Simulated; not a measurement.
# Calculations on Mg8HO8

### Relaxation

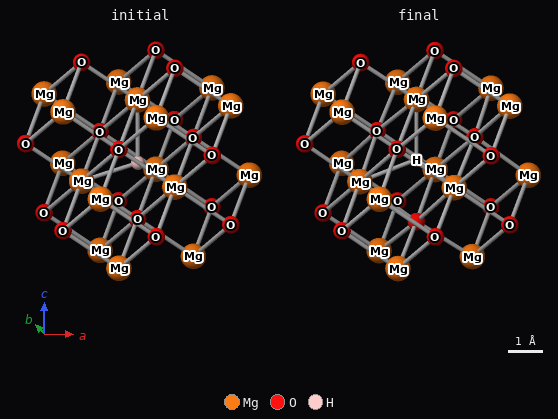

The structure of a defect cell of composition Mg$_{8}$HO$_{8}$ before (left) and after (right) a relaxation, at one scale.

Style: ball-and-stick. Shown: the atoms within 4.2 Å of the atom that moves most (axes of the larger cell on standard axes (3 times the calculation's cell)), slightly off an axis.

It is an interstitial H in Fm-3m MgO. The run was meant to prepare an end point of a later path (interstitial hop) calculation, from a guessed geometry; whether the relaxed structure still is that end point isn't judged here.

These are results of DFT PBE, scalar-relativistic, plane waves, PAW, not measurements.

The input:
```yaml
crystal:
  lattice:
    - [0.0, 4.2052, 4.2052]
    - [4.2052, 0.0, 4.2052]
    - [4.2052, 4.2052, 0.0]
  atoms:
    - { symbol: Mg, position: [0.0, 0.0, 0.0] }
    - { symbol: O, position: [0.25, 0.25, 0.25] }
    - { symbol: Mg, position: [0.0, 0.0, 0.5] }
    - { symbol: O, position: [0.25, 0.25, 0.75] }
    - { symbol: Mg, position: [0.0, 0.5, 0.0] }
    - { symbol: O, position: [0.25, 0.75, 0.25] }
    - { symbol: Mg, position: [0.0, 0.5, 0.5] }
    - { symbol: O, position: [0.25, 0.75, 0.75] }
    - { symbol: Mg, position: [0.5, 0.0, 0.0] }
    - { symbol: O, position: [0.75, 0.25, 0.25] }
    - { symbol: Mg, position: [0.5, 0.0, 0.5] }
    - { symbol: O, position: [0.75, 0.25, 0.75] }
    - { symbol: Mg, position: [0.5, 0.5, 0.0] }
    - { symbol: O, position: [0.75, 0.75, 0.25] }
    - { symbol: Mg, position: [0.5, 0.5, 0.5] }
    - { symbol: O, position: [0.75, 0.75, 0.75] }
    - { symbol: H, position: [0.8964132, 0.8614237, 0.3688889], spin: 1.0 }
magnetization:
  spin_polarized: true
basis:
  ecutwfc: 420.0
kpoints:
  mp_grid: { grid: [2, 2, 2] }
hamiltonian:
  xc: pbe
scf:
  occupations: { method: gaussian, width: 0.05 }
  lower_state_search: "off"
relax:
  f_tol: 0.03
  max_steps: 60
  adjacent_minimum: "off"
```

Command:
```bash
dft run input.yaml --threads 2 --pin off --max-ram 5120MiB --backend cpu --events-out ev --progress --plain --runs-dir out
```

What changed between the two?

H17 moves most: 0.10 Å along [0 1 1]. By element the largest moves are H 0.10 Å, O 0.09 Å, Mg 0.03 Å. The lattice vectors keep their values. Among the contacts that change: Mg7–H17 1.757 → 1.843 Å, Mg11–H17 1.925 → 1.843 Å, Mg11–O14 2.103 → 2.162 Å, Mg1–H17 1.794 → 1.843 Å. Among the angles between lasting bonds that change: Mg3–H17–Mg11 105.2° → 109.4°, Mg1–H17–Mg7 113.7° → 109.5°, Mg1–H17–Mg11 106.1° → 109.5°. Over 3 geometry steps the energy falls by 0.299 eV per cell of the calculation. The largest force component goes from 1.1 to 0.0077 eV/Å. Cost: 21 s on 2 threads of Arm Neoverse V2 (shared host), peak memory 0.45 GiB.

Limits of the set-up: the k-point mesh may be coarse for a cell with partly filled bands; the periodic images lie only 5.9 Å apart, so the values are limited by the cell's size.

### Relaxation

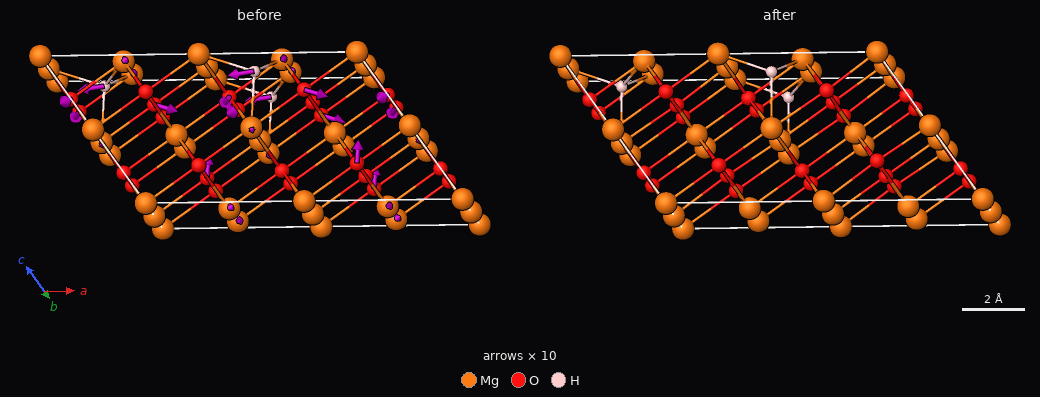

The structure of a defect cell of composition Mg8HO8 before (left) and after (right) a relaxation, at one scale. The purple arrows give the displacements, 10 times their true length.

A ball-and-stick model of the larger cell on standard axes (2 times the calculation's cell), seen from a free direction.

It is an interstitial H in Fm-3m MgO. The run was meant to prepare an end point of a later path (interstitial hop) calculation, from a guessed geometry; whether the relaxed structure still is that end point isn't judged here.

All numbers below come from DFT PBE, scalar-relativistic, plane waves, PAW.

Input file:
```yaml
crystal:
  lattice:
    - [0.0, 4.2052, 4.2052]
    - [4.2052, 0.0, 4.2052]
    - [4.2052, 4.2052, 0.0]
  atoms:
    - { symbol: Mg, position: [0.0, 0.0, 0.0] }
    - { symbol: O, position: [0.25, 0.25, 0.25] }
    - { symbol: Mg, position: [0.0, 0.0, 0.5] }
    - { symbol: O, position: [0.25, 0.25, 0.75] }
    - { symbol: Mg, position: [0.0, 0.5, 0.0] }
    - { symbol: O, position: [0.25, 0.75, 0.25] }
    - { symbol: Mg, position: [0.0, 0.5, 0.5] }
    - { symbol: O, position: [0.25, 0.75, 0.75] }
    - { symbol: Mg, position: [0.5, 0.0, 0.0] }
    - { symbol: O, position: [0.75, 0.25, 0.25] }
    - { symbol: Mg, position: [0.5, 0.0, 0.5] }
    - { symbol: O, position: [0.75, 0.25, 0.75] }
    - { symbol: Mg, position: [0.5, 0.5, 0.0] }
    - { symbol: O, position: [0.75, 0.75, 0.25] }
    - { symbol: Mg, position: [0.5, 0.5, 0.5] }
    - { symbol: O, position: [0.75, 0.75, 0.75] }
    - { symbol: H, position: [0.60748138, 0.63309734, 0.63798867], spin: 1.0 }
magnetization:
  spin_polarized: true
basis:
  ecutwfc: 420.0
kpoints:
  mp_grid: { grid: [2, 2, 2] }
hamiltonian:
  xc: pbe
scf:
  occupations: { method: gaussian, width: 0.05 }
  lower_state_search: "off"
relax:
  f_tol: 0.03
  max_steps: 60
  adjacent_minimum: "off"
```

Run as
```bash
dft run input.yaml --threads 2 --pin off --max-ram 5120MiB --backend cpu --events-out ev --progress --plain --runs-dir out
```

Question: Summarise the run.

Answer: After 3 geometry steps the energy has fallen by 0.293 eV per cell of the calculation. Largest force component: 1 eV/Å at the start, 0.011 eV/Å at the end. The largest move is that of H17, 0.093 Å along [−3 −1 −1]. Largest moves by element: H 0.093 Å, O 0.086 Å, Mg 0.026 Å. The cell stays as it was. Among the contacts that change: Mg13–H17 1.759 → 1.843 Å, Mg7–H17 1.907 → 1.843 Å, Mg11–O14 2.103 → 2.163 Å, Mg11–H17 1.784 → 1.843 Å. Bond angles that change, for instance: Mg11–H17–Mg13 114.1° → 109.5°, Mg7–H17–Mg15 105.0° → 109.4°, Mg1–O14–Mg15 180.0° → 176.9°.

Limits of the set-up: the k-point mesh may be coarse for a cell with partly filled bands; the periodic images lie only 5.9 Å apart, so the values are limited by the cell's size.

### Path

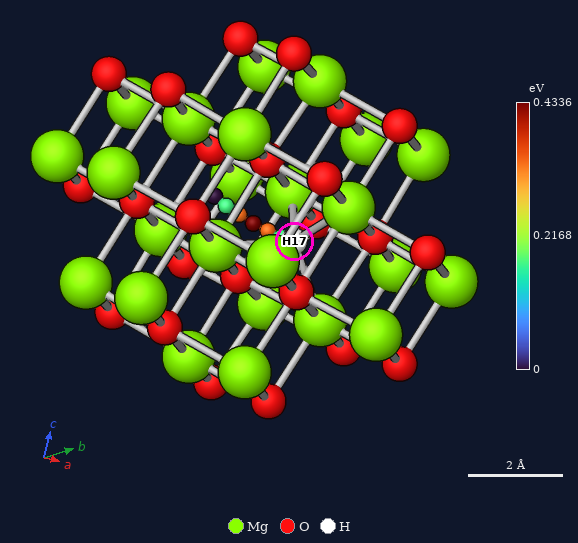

NEB run on MgO with an interstitial H (17 atoms in the cell). Images are numbered from 0 (start) to 6 (end). The start is drawn whole; smaller spheres mark the moving atoms (H) in the later images, joined by lines and coloured by the energy of the image relative to the start. A ball-and-stick model of the atoms within 4.7 Å of the middle of the path, seen slightly off an axis. The moving atom is ringed, with any periodic copies. Bonds to atoms that aren't drawn are left out.

Computed with DFT PBE, scalar-relativistic, plane waves, PAW. Run with plane-wave cutoff 420 eV; k-point mesh 2 × 2 × 2; Gaussian smearing 0.05 eV; spin collinear; 5 movable images; climbing image; force threshold 0.05 eV/Å; iteration limit 65; optimiser FIRE; starting path by image-dependent pair potential.

**What moves, how far, and at what cost in energy?**

The H atom travels furthest, 2.11 Å from end to end, along [−1 −1 1], on a path that bends up to 0.13 Å away from the straight line. At the highest image its nearest neighbour (O) is 1.62 Å away, against 1.84 Å at the start, and the surrounding atoms stand up to 0.20 Å off the mean of their end positions. The two ends have the same energy, and the highest point, image 3, lies 0.43 eV above the start. The band converged in 20 iterations. The climbing image converged on the top of the path. A check of its curvatures didn't confirm a first-order saddle.

Limits of the set-up: the k-point mesh may be coarse for a cell with partly filled bands; the periodic images lie only 5.9 Å apart, so the values are limited by the cell's size.
